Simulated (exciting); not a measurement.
**LuSe: 7 runs along one coordinate**

System: LuSe (2 atoms in the cell).
Method: Kohn-Sham DFT of a periodic cell, PBEsol, all-electron LAPW+lo, shipped species files, no spin polarisation (exciting sodium).

The 7 runs differ only in the geometry, by an even scaling of the cell at fixed fractional positions. The structure derives from an entry of the Crystallography Open Database.

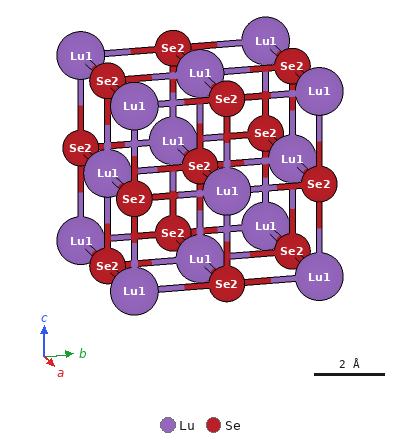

Figure 1. The structure of run 4 (ball-and-stick view of the cell 4 times as large as that of the calculation, set on its symmetry axes, seen slightly off an axis; atoms are numbered from 1 in the order of the input). An atom can appear more than once, as a periodic image.

## Input of run 4
```
<input>
  <title>LuSe</title>
  <structure speciespath="./" tshift="false">
    <crystal scale="1">
      <basevect>0.000000000000 5.268556435457 5.268556435457</basevect>
      <basevect>5.268556435457 0.000000000000 5.268556435457</basevect>
      <basevect>5.268556435457 5.268556435457 0.000000000000</basevect>
    </crystal>
    <species speciesfile="Lu.xml" rmt="2.3">
      <atom coord="0.000000000000 0.000000000000 0.000000000000"/>
    </species>
    <species speciesfile="Se.xml" rmt="2">
      <atom coord="0.500000000000 0.500000000000 0.500000000000"/>
    </species>
  </structure>
  <groundstate do="fromscratch" ngridk="8 8 8" rgkmax="9" gmaxvr="14" lmaxapw="10" lmaxmat="10" lmaxvr="8" xctype="GGA_PBE_SOL" stype="Fermi Dirac" swidth="0.00183747" nempty="10" ValenceRelativity="iora*" epsengy="1e-05" epspot="1e-05" maxscl="60" tforce="true" outputlevel="normal"/>
</input>
```

Command:
```bash
OMP_NUM_THREADS=1 exciting_smp
```

Lattice vectors (Å) and fractional positions of run 4:
```
   0.000000    2.788000    2.788000
   2.788000    0.000000    2.788000
   2.788000    2.788000    0.000000
Lu  0.000000  0.000000  0.000000
Se  0.500000  0.500000  0.500000
```

Run 2 has the same physical settings and fractional positions; its lattice vectors (Å) are:
```
   0.000000    2.750320    2.750320
   2.750320    0.000000    2.750320
   2.750320    2.750320    0.000000
```

## Results, with one run withheld

```tsv
run	volume per atom (Å³)	free energy per atom, from the lowest run given (meV)
1	20.371	16.09
2	20.804	?
3	21.238	0.00
4	21.671	0.44
5	22.104	5.64
6	22.538	15.10
7	22.971	28.14
```

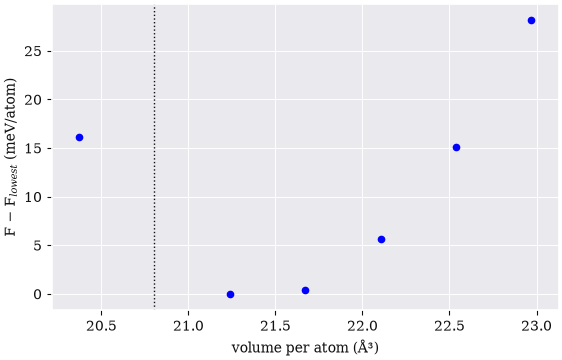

Figure 2. Free energy per atom of the runs given; the dotted line marks run 2.

Fit the runs given and predict run 2.

A cubic polynomial in V^(−2/3) (the Birch–Murnaghan form), fitted to the 6 runs given, misses them by at most 0.02 meV per atom. With x = V^(−2/3) − 0.12819 Å⁻², it reads F = 1.4109 − 2471.8 x + 8.1942e+05 x² + 4.4244e+06 x³ (meV per atom). At run 2 it gives 4.97 meV per atom, and the run itself gives 5.04. The fit has its minimum at 21.414 Å³ per atom, where V d²F/dV² gives 93.9 GPa: the bulk modulus at this level, since symmetry fixes the shape and the positions.

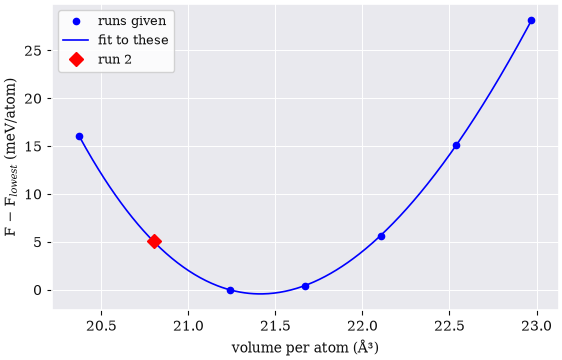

Figure 3. The fit and the withheld run.

## Some lines of the output (run 2)
```
[...]
 Total energy                               :    -17005.39731936
 Fermi energy                               :         0.40224405
 DOS at Fermi energy (states/Ha/cell)       :        35.78296694
 Absolute change in total energy   (target) :  0.106880E-03  ( 0.100000E-04)
 Total energy                               :    -17005.39730578
 DOS at Fermi energy (states/Ha/cell)       :        35.78296678
 Absolute change in total energy   (target) :  0.135773E-04  ( 0.100000E-04)
 Total energy                               :    -17005.39730725
 DOS at Fermi energy (states/Ha/cell)       :        35.78296442
 Absolute change in total energy   (target) :  0.146880E-05  ( 0.100000E-04)
 Total energy                               :    -17005.39730750
 DOS at Fermi energy (states/Ha/cell)       :        35.78296902
 Absolute change in total energy   (target) :  0.249274E-06  ( 0.100000E-04)
 DOS at Fermi energy (states/Ha/cell)       :        35.78296646
```

Wall-clock times with 2 atoms in the input: PBEsol single point, 2.3 min; PBEsol equation of state (6 runs), 2.1 to 2.6 min each. They ran on one thread of Arm Neoverse V2. This isn't a like-for-like benchmark. The hosts were shared with other jobs, which can slow a run.
